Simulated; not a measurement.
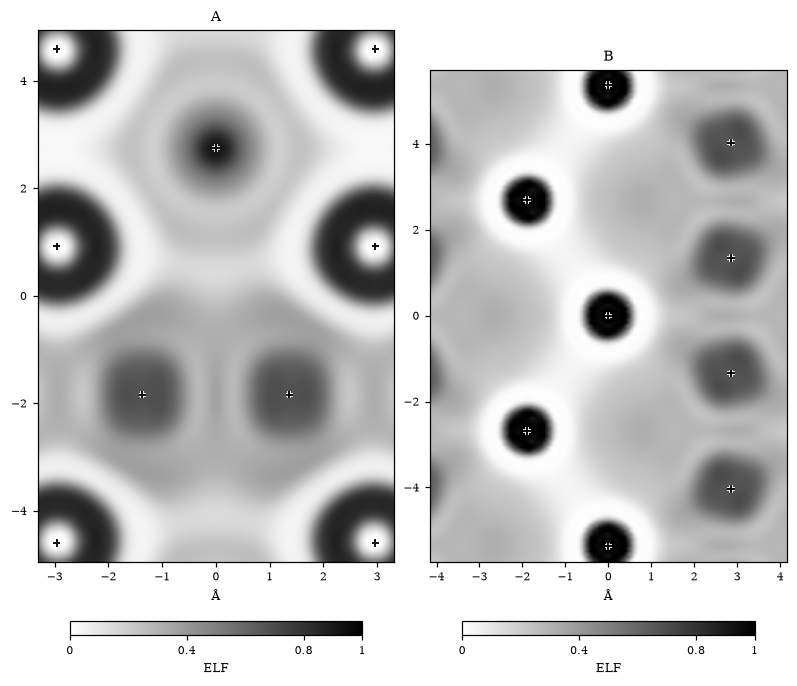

The electron localisation function of 2 systems, each on a plane through atoms (crosses mark nuclei in the plane).

The calculation used DFT r2SCAN, scalar-relativistic, plane waves, PAW.

System 1: LiPt2, the (101) plane of the conventional cell. Space group Fd-3m; computed pressure about −11 GPa in this cell.

```xyz
24
Lattice="7.6000 0.0000 0.0000 0.0000 7.6000 0.0000 0.0000 0.0000 7.6000" Properties=species:S:1:pos:R:3 pbc="T T T"
Li    0.0000    0.0000    0.0000
Li    3.8000    3.8000    0.0000
Li    3.8000    0.0000    3.8000
Li    0.0000    3.8000    3.8000
Li    1.9000    1.9000    1.9000
Li    5.7000    5.7000    1.9000
Li    5.7000    1.9000    5.7000
Li    1.9000    5.7000    5.7000
Pt    4.7500    0.9500    0.9500
Pt    0.9500    4.7500    0.9500
Pt    0.9500    0.9500    4.7500
Pt    4.7500    4.7500    4.7500
Pt    4.7500    2.8500    2.8500
Pt    0.9500    6.6500    2.8500
Pt    0.9500    2.8500    6.6500
Pt    4.7500    6.6500    6.6500
Pt    6.6500    2.8500    0.9500
Pt    2.8500    6.6500    0.9500
Pt    2.8500    2.8500    4.7500
Pt    6.6500    6.6500    4.7500
Pt    6.6500    0.9500    2.8500
Pt    2.8500    4.7500    2.8500
Pt    2.8500    0.9500    6.6500
Pt    6.6500    4.7500    6.6500
```

System 2: Sr2CdPt2, the (100) plane of the conventional cell. Space group Immm.

```yaml
crystal:
  lattice:
    - [4.55960, 0.00000, 0.00000]
    - [0.00000, 5.93510, 0.00000]
    - [0.00000, 0.00000, 9.18740]
  atoms:
    - { symbol: Sr, position: [0.00000, 0.50000, 0.19995] }
    - { symbol: Sr, position: [0.50000, 0.00000, 0.69995] }
    - { symbol: Sr, position: [0.50000, 0.00000, 0.30005] }
    - { symbol: Sr, position: [0.00000, 0.50000, 0.80005] }
    - { symbol: Cd, position: [0.00000, 0.00000, 0.00000] }
    - { symbol: Cd, position: [0.50000, 0.50000, 0.50000] }
    - { symbol: Pt, position: [0.00000, 0.23034, 0.50000] }
    - { symbol: Pt, position: [0.50000, 0.73034, 0.00000] }
    - { symbol: Pt, position: [0.50000, 0.26966, 0.00000] }
    - { symbol: Pt, position: [0.00000, 0.76966, 0.50000] }
```

Which map belongs to which system?

Answer. Panel A is system 2, Sr2CdPt2: the plane holds Sr, Cd and Pt. Pt–Pt (2.73 Å): the ELF is about 0.35 at the midpoint. Panel B is system 1, LiPt2: the plane holds Li and Pt. Pt–Pt (2.69 Å): the ELF is about 0.30 at the midpoint: no localised pair shows between them.

Timing: of two timed runs behind this (r2SCAN single point; inputs of 5 to 6 atoms), the shorter needed 25 s of wall time and the longer 2 min, on one thread of Arm Neoverse V2. Launch command: `dft run input.yaml --threads 1 --pin off --max-ram 2560MiB --backend cpu --events-out ev --progress --plain --runs-dir out`. The hosts were shared with other jobs. The program was a development build.
